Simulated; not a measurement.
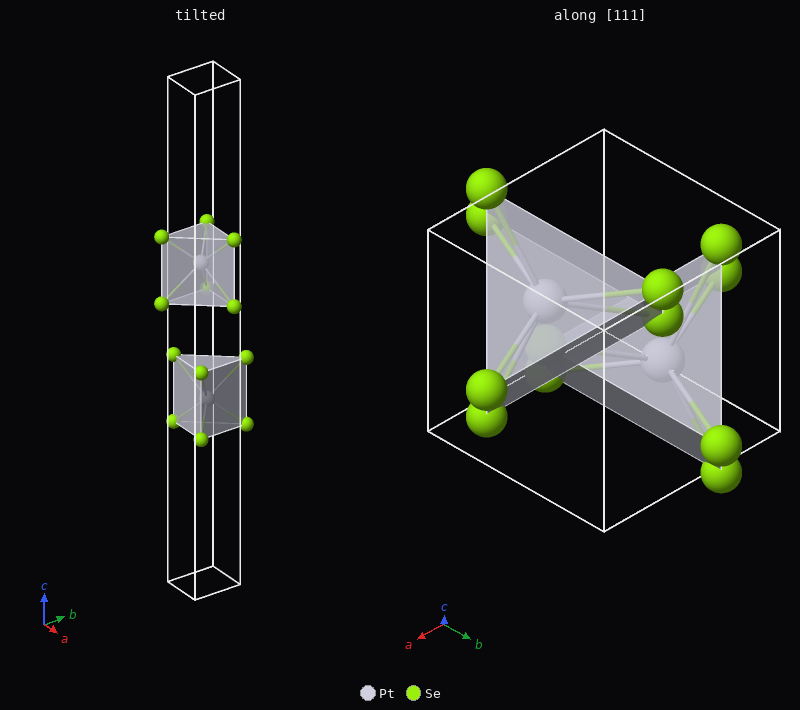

An orthographic polyhedral view of the structure, slightly off an axis and along [111]. Atoms at the boundary of the simulation cell (the box) are drawn once for each face, edge or corner they touch. Some atoms of the next cells are drawn as well.

Formula: PtSe2. One cell contains 2 Pt, 4 Se, 6 atoms in all. The polyhedra are PtSe6 trigonal prisms; they share edges. Pt is coordinated by six Se in a distorted trigonal prismatic arrangement. Around each Se lie three Pt in a trigonal pyramidal arrangement. The contacts within bonding distance build PtSe2 layers parallel to (001).

The cell started as a structure listed in the Materials Project, with elements exchanged, so it need not be a known form of the compound. The cell was then strained or its atoms displaced on purpose. A calculation with the program used it as input.

At this level of theory the cell isn't at rest (compressed, at 7 GPa and forces up to 2.0 eV/Å), so its distances can differ from those at equilibrium, the more so the softer the solid.

Run time: the PBE single point behind this (6 atoms in its input) took 34 s (wall time) on one thread (processor not recorded). The program was a development build.
